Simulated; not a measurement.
# ScAgSn: a failed or faulty run and its cure

System: ScAgSn (9 atoms in the cell).
Method of run A: DFT, PBE, plane waves, PAW, no spin polarisation.

The structure derives from an entry of the Crystallography Open Database. Some settings of this run were made unusual or wrong on purpose. Text and figures count atoms from 1; the logs count them from 0 in places.

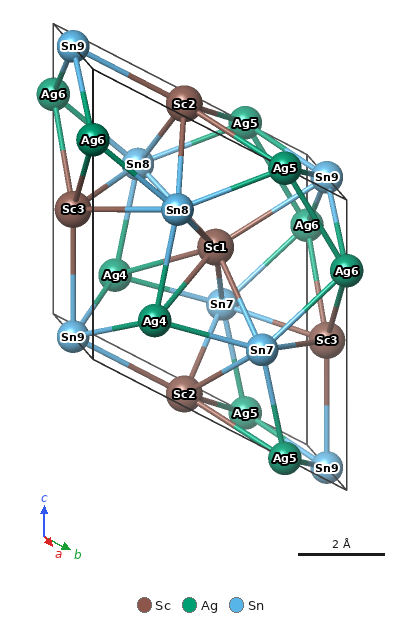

**Figure 1.** The structure (ball-and-stick view of the reduced cell, seen slightly off an axis; atoms are numbered from 1 in the order of the input). Near neighbours in the crystal (not all of them lie inside the picture): Sc has 2 Ag at 3.10 Å and 5 Sn at 2.99 to 3.08 Å; Ag has 2 Ag at 2.96 Å, 2 Sc at 3.10 Å and 4 Sn at 2.71 to 2.75 Å; Sn has 3 Ag at 2.71 Å and 6 Sc at 2.99 Å; Sn has 6 Ag at 2.75 Å and 3 Sc at 3.08 Å.

### Input, run A
```yaml
crystal:
  lattice:
    - [3.510008, 6.07951, 0.0]
    - [-3.510008, 6.07951, 0.0]
    - [0.0, 0.0, 4.301024]
  atoms:
    - { symbol: Sc, position: [0.5618, 0.4382, 0.5] }
    - { symbol: Sc, position: [0.4382, 0.0, 0.5] }
    - { symbol: Sc, position: [0.0, 0.5618, 0.5] }
    - { symbol: Ag, position: [0.2434, 0.7566, 0.0] }
    - { symbol: Ag, position: [0.7566, 0.0, 0.0] }
    - { symbol: Ag, position: [0.0, 0.2434, 0.0] }
    - { symbol: Sn, position: [0.6667, 0.6666, 0.0] }
    - { symbol: Sn, position: [0.3333, 0.3334, 0.0] }
    - { symbol: Sn, position: [0.0, 0.0, 0.5] }
  symmetry: { tolerance: 0.0003 }
kpoints:
  mp_grid: { grid: [3, 3, 4], shift: [0, 0, 0] }
magnetization:
  spin_polarized: false
scf:
  occupations: { method: fermi_dirac }
  max_iter: 100
hamiltonian:
  pseudopotentials: { kind: paw }
  xc: pbe
basis:
  ecutwfc: 420
  ecutrho_ratio: 1
output:
  forces: true
  stress: true
  eigenvalues: true
```

Command:
```bash
dft run input.yaml --threads 1 --pin off --max-ram 2560MiB --backend cpu --events-out ev --progress --plain --runs-dir out
```

Hardware: 1 thread of Intel Xeon (Granite Rapids), 64 GiB of memory available, shared host.

### Output, shortened to warnings, some set-up lines, iterations and results (run A)
```
Warning: the atoms were moved onto the symmetric positions of the space group found under crystal.symmetry.tolerance 3.0e-4 (fractional; no operation is sought that the atoms, as they stand in a round, miss by more than twice it, and no atom is moved by as much as it), and the run uses the moved positions. Before a round's move an operation carried an atom to 7.02e-4 Å from where it should land, …
Warning: basis.ecutrho_ratio = 1 (ecutrho = 420 eV) is below the records' recommended 1680 eV
Basis set: ecut = 420 eV, 3621 PW (Γ), exchange–correlation on 72×72×48 points (8 copies of the dense FFT grid, shifted against one another)
Symmetry: 12 space group operations
k-points: 9 of 36 (time reversal used)
Initial density: superposition of atomic densities (neutral atoms: chi_scale 0, normalization atom), corrected by the library's trained network
[...]
SCF iter   1: F=—  HF=-47256.072658 eV  |F-HF|=—  |Δ(HF+E_count)|=         —  Δρ=2.16e-3  dr2=1.24e-2  ethr=1.77e-3  ⟨swp⟩=6.6  Hψ=2603  notcnv=0
SCF iter   2: F=—  HF=-47256.074570 eV  |F-HF|=—  |Δ(HF+E_count)|=   1.91e-3  Δρ=1.26e-3  dr2=5.90e-3  ethr=9.42e-6  ⟨swp⟩=2.1  Hψ=1075  notcnv=0
SCF iter   3: F=—  HF=-47256.074694 eV  |F-HF|=—  |Δ(HF+E_count)|=   1.24e-4  Δρ=3.11e-4  dr2=6.62e-4  ethr=4.47e-6  ⟨swp⟩=2.0  Hψ=1204  notcnv=0
SCF iter   4: F=—  HF=-47256.074580 eV  |F-HF|=—  |Δ(HF+E_count)|=   1.14e-4  Δρ=1.32e-4  dr2=3.60e-5  ethr=5.01e-7  ⟨swp⟩=2.0  Hψ=960  notcnv=0
SCF iter   5: F=—  HF=-47256.073178 eV  |F-HF|=—  |Δ(HF+E_count)|=   1.40e-3  Δρ=5.03e-5  dr2=3.59e-6  ethr=2.73e-8  ⟨swp⟩=2.0  Hψ=1332  notcnv=0
SCF iter   6: F=—  HF=-47256.073180 eV  |F-HF|=—  |Δ(HF+E_count)|=   1.75e-6  Δρ=1.01e-5  dr2=3.44e-7  ethr=2.72e-9  ⟨swp⟩=2.0  Hψ=1207  notcnv=0
SCF iter   7: F=-47256.073180 eV  HF=-47256.073180 eV  |F-HF|=2.28e-8  |Δ(HF+E_count)|=   7.30e-9  Δρ=3.98e-6  dr2=5.27e-8  ethr=7.58e-11  ⟨swp⟩=6.2  Hψ=2559  notcnv=0
SCF 1 converged in 7 iterations: F = -47256.073180 eV  dr2 = 5.27e-8
SCF converged after 7 iterations
Free energy (F): -47256.073180 eV
Harris-Foulkes:  -47256.073180 eV  (|F-HF|=2.28e-8)
Internal energy: -47255.987606 eV  (E = F + TS)
E sigma→0 (E₀):  -47256.030393 eV
Entropy (-TS):   -0.085574 eV (-9.508 meV/atom)
Fermi energy:    13.903895 eV
--- Per-component energies (eV) ---
  E_band       = -1425.156506
  E_kinetic    = 2938.074887
  E_local      = -13025.646866  (includes V_loc(G=0)·N_el)
  E_nonlocal   = 388.415375
  E_hartree    = 6160.367132
  E_xc         = -2022.355206
  E_vxc        = -1390.918430  (∫ρ·V_xc dr)
  E_paw        = -26986.024293  (= ΣΔE_a)
  E_vpaw       = -2655.874194  (= ΣTr[D̂ρ^β])
  E_aug_tail   = 0.058398  (compensation charges beyond the density's cutoff)
  E_ewald      = -14708.877032
  E_smearing   = -0.085574  (= −TS)
  E_closure    = 0.000000  (closes the sum)
  Σ components = -47256.073180   (vs F -47256.073180, Δ=0.00e0)
--- Forces (eV/Å), atoms counted from 1 ---
  atom   1  Sc     0.03765507    -0.00000000     0.00000000
  atom   2  Sc    -0.01882754    -0.03261025     0.00000000
  atom   3  Sc    -0.01882754     0.03261025     0.00000000
  atom   4  Ag     0.17444863    -0.00000000     0.00000000
  atom   5  Ag    -0.08722432    -0.15107695     0.00000000
  atom   6  Ag    -0.08722432     0.15107695     0.00000000
  atom   7  Sn    -0.00000000     0.00000000     0.00000000
  atom   8  Sn     0.00000000     0.00000000     0.00000000
  atom   9  Sn    -0.00000000    -0.00000000     0.00000000
  max |Σ_I F_I| component: 5.78e-17 eV/Å
--- Stress (GPa, compression-positive) ---
        7.619740       0.000000       0.000000
        0.000000       7.619740       0.000000
        0.000000       0.000000       7.304810
  P = ⅓ Tr σ = 7.5148 GPa (75.148 kbar)
settings of this run that can trade accuracy for cost: basis.ecutrho_ratio < 4. Do not mix this run's numbers with those of runs without the same settings; the input reference describes each key
```

**Diagnose this run and give a change of the input that cures it.**

This input holds a deliberate fault: a density cutoff below the usual four times the waves' (`basis.ecutrho_ratio`). The density grid cannot represent the products of the waves. The program still converged; that alone doesn't make its numbers results for the intended system. Warnings of the run: the cutoff is below the recommended one; the structure was made exactly symmetric.

A run of the same system that converges differs from this input as follows (lines with − go, lines with + come):
```diff
-  max_iter: 100
-  ecutrho_ratio: 1
```

### Output, shortened to warnings, some set-up lines, iterations and results (run B)
```
Warning: the atoms were moved onto the symmetric positions of the space group found under crystal.symmetry.tolerance 3.0e-4 (fractional; no operation is sought that the atoms, as they stand in a round, miss by more than twice it, and no atom is moved by as much as it), and the run uses the moved positions. Before a round's move an operation carried an atom to 7.02e-4 Å from where it should land, …
Basis set: ecut = 420 eV, 3621 PW (Γ), exchange–correlation on 96×96×60 points (8 copies of the dense FFT grid, shifted against one another)
Symmetry: 12 space group operations
k-points: 9 of 36 (time reversal used)
Initial density: superposition of atomic densities (neutral atoms: chi_scale 0, normalization atom), corrected by the library's trained network
[...]
SCF iter   1: F=—  HF=-47255.715938 eV  |F-HF|=—  |Δ(HF+E_count)|=         —  Δρ=1.42e-3  dr2=6.67e-3  ethr=1.77e-3  ⟨swp⟩=6.7  Hψ=2621  notcnv=0
SCF iter   2: F=—  HF=-47255.717002 eV  |F-HF|=—  |Δ(HF+E_count)|=   1.06e-3  Δρ=8.35e-4  dr2=3.07e-3  ethr=5.05e-6  ⟨swp⟩=2.6  Hψ=1085  notcnv=0
SCF iter   3: F=—  HF=-47255.716715 eV  |F-HF|=—  |Δ(HF+E_count)|=   2.87e-4  Δρ=2.21e-4  dr2=3.21e-4  ethr=2.32e-6  ⟨swp⟩=2.0  Hψ=808  notcnv=0
SCF iter   4: F=—  HF=-47255.716643 eV  |F-HF|=—  |Δ(HF+E_count)|=   7.27e-5  Δρ=9.77e-5  dr2=2.63e-5  ethr=2.43e-7  ⟨swp⟩=2.1  Hψ=1094  notcnv=0
SCF iter   5: F=—  HF=-47255.716753 eV  |F-HF|=—  |Δ(HF+E_count)|=   1.10e-4  Δρ=3.05e-5  dr2=2.83e-6  ethr=1.99e-8  ⟨swp⟩=2.0  Hψ=859  notcnv=0
SCF iter   6: F=—  HF=-47255.716752 eV  |F-HF|=—  |Δ(HF+E_count)|=   8.06e-8  Δρ=8.77e-6  dr2=1.90e-7  ethr=2.14e-9  ⟨swp⟩=2.0  Hψ=961  notcnv=0
SCF iter   7: F=-47255.716752 eV  HF=-47255.716752 eV  |F-HF|=1.86e-8  |Δ(HF+E_count)|=   6.28e-9  Δρ=3.52e-6  dr2=2.79e-8  ethr=7.58e-11  ⟨swp⟩=5.7  Hψ=2513  notcnv=0
SCF 1 converged in 7 iterations: F = -47255.716752 eV  dr2 = 2.79e-8
SCF converged after 7 iterations
Free energy (F): -47255.716752 eV
Harris-Foulkes:  -47255.716752 eV  (|F-HF|=1.86e-8)
Internal energy: -47255.629749 eV  (E = F + TS)
E sigma→0 (E₀):  -47255.673251 eV
Entropy (-TS):   -0.087003 eV (-9.667 meV/atom)
Fermi energy:    13.873556 eV
--- Per-component energies (eV) ---
  E_band       = -1427.183657
  E_kinetic    = 2936.964243
  E_local      = -13022.381374  (includes V_loc(G=0)·N_el)
  E_nonlocal   = 388.192143
  E_hartree    = 6157.794659
  E_xc         = -2021.619180
  E_vxc        = -1390.130588  (∫ρ·V_xc dr)
  E_paw        = -26985.704170  (= ΣΔE_a)
  E_vpaw       = -2655.433027  (= ΣTr[D̂ρ^β])
  E_aug_tail   = 0.000961  (compensation charges beyond the density's cutoff)
  E_ewald      = -14708.877032
  E_smearing   = -0.087003  (= −TS)
  E_closure    = 0.000000  (closes the sum)
  Σ components = -47255.716752   (vs F -47255.716752, Δ=0.00e0)
--- Forces (eV/Å), atoms counted from 1 ---
  atom   1  Sc     0.08636447    -0.00000000     0.00000000
  atom   2  Sc    -0.04318223    -0.07479382     0.00000000
  atom   3  Sc    -0.04318223     0.07479382     0.00000000
  atom   4  Ag     0.19002573    -0.00000000     0.00000000
  atom   5  Ag    -0.09501287    -0.16456711     0.00000000
  atom   6  Ag    -0.09501287     0.16456711     0.00000000
  atom   7  Sn    -0.00000000    -0.00000000     0.00000000
  atom   8  Sn    -0.00000000     0.00000000     0.00000000
  atom   9  Sn    -0.00000000     0.00000000     0.00000000
  max |Σ_I F_I| component: 4.86e-17 eV/Å
--- Stress (GPa, compression-positive) ---
        5.580696       0.000000       0.000000
       -0.000000       5.580696       0.000000
        0.000000       0.000000       5.974993
  P = ⅓ Tr σ = 5.7121 GPa (57.121 kbar)
```

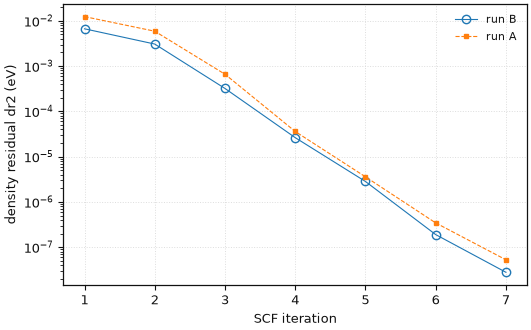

**Figure 2.** Convergence of the two runs: density residual dr2 against the SCF iteration. Run B takes 7 iterations in all, and run A takes 7.

### The two runs side by side

| quantity | run A | run B |
| --- | --- | --- |
| outcome | converged | converged |
| free energy per atom (eV) | −5250.6748 | −5250.6352 |
| energy per atom, smearing taken to zero (eV) | −5250.6700 | −5250.6304 |
| pressure (GPa) | 7.51 | 5.71 |
| largest force (eV/Å) | 0.174 | 0.190 |
| SCF iterations | 7 | 7 |
| irreducible k-points | 9 | 9 |
| plane waves at Γ | 3621 | 3621 |
| wall time (shared host) | 6.3 s | 6.1 s |

The free energy of run B is 39.6 meV per atom higher, which comes mainly from the change of cutoff or grids; a solver setting shouldn't move a converged energy. The pressure goes from 7.51 to 5.71 GPa. The number of SCF iterations is the same.

Notes on run B: The program warns: the structure was made exactly symmetric. The cell is under a pressure of 5.7 GPa at this level, so it is not at its volume of zero pressure.
